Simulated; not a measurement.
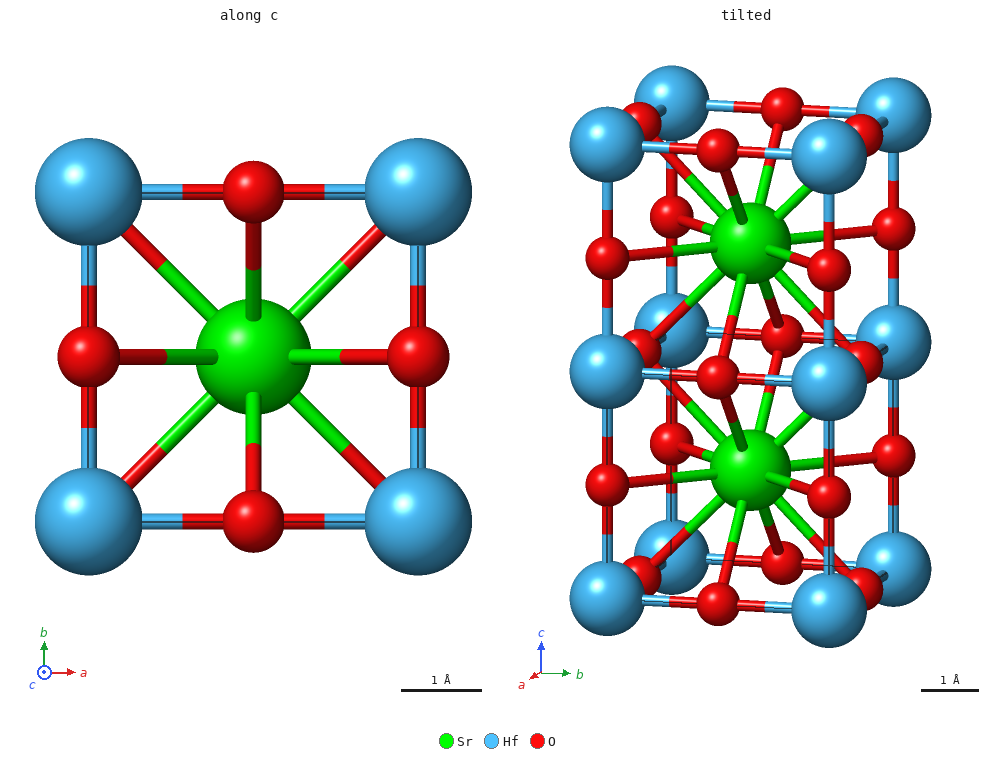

A ball-and-stick rendering, viewed along the c axis and slightly off an axis. The structure is repeated 1×1×2 times; solid lines mark one simulation cell.

Input used:
```yaml
crystal:
  lattice:
    - [4.1180616349, 0.0, 0.0]
    - [0.0, 4.1180616349, 0.0]
    - [0.0, 0.0, 4.1180616349]
  atoms:
    - { symbol: Sr, position: [0.5, 0.5, 0.5] }
    - { symbol: Hf, position: [0.0, 0.0, 0.0] }
    - { symbol: O, position: [0.5, 0.0, 0.0] }
    - { symbol: O, position: [0.0, 0.5, 0.0] }
    - { symbol: O, position: [0.0, 0.0, 0.5] }
kpoints:
  mp_grid: { grid: [4, 4, 4] }
  band_path:
    path: [[0.0, 0.0, 0.0], [0.0, 0.5, 0.0], [0.5, 0.5, 0.0], [0.5, 0.5, 0.5]]
    npoints: 1
hamiltonian:
  xc: pbe0
scf:
  occupations: { method: fixed }
  n_extra_bands: 5
output:
  forces: true
  stress: true
  eigenvalues: true
```

Setup: DFT, PBE0, plane waves, PAW; a 420 eV plane-wave basis, 4×4×4 k-mesh, no spin polarisation.

Q: What is the band gap, if any?

A: An insulator at this level, with a gap of 6.11 eV, indirect; the smallest direct gap is 6.40 eV.

Q: Give the pressure and its sign.

A: The computed pressure is 0.2 GPa (compressed: it would expand).

The model was built from a structure as deposited in the Crystallography Open Database. Earlier steps of the study may have refined or changed the cell and positions. A calculation with the program used it as input.
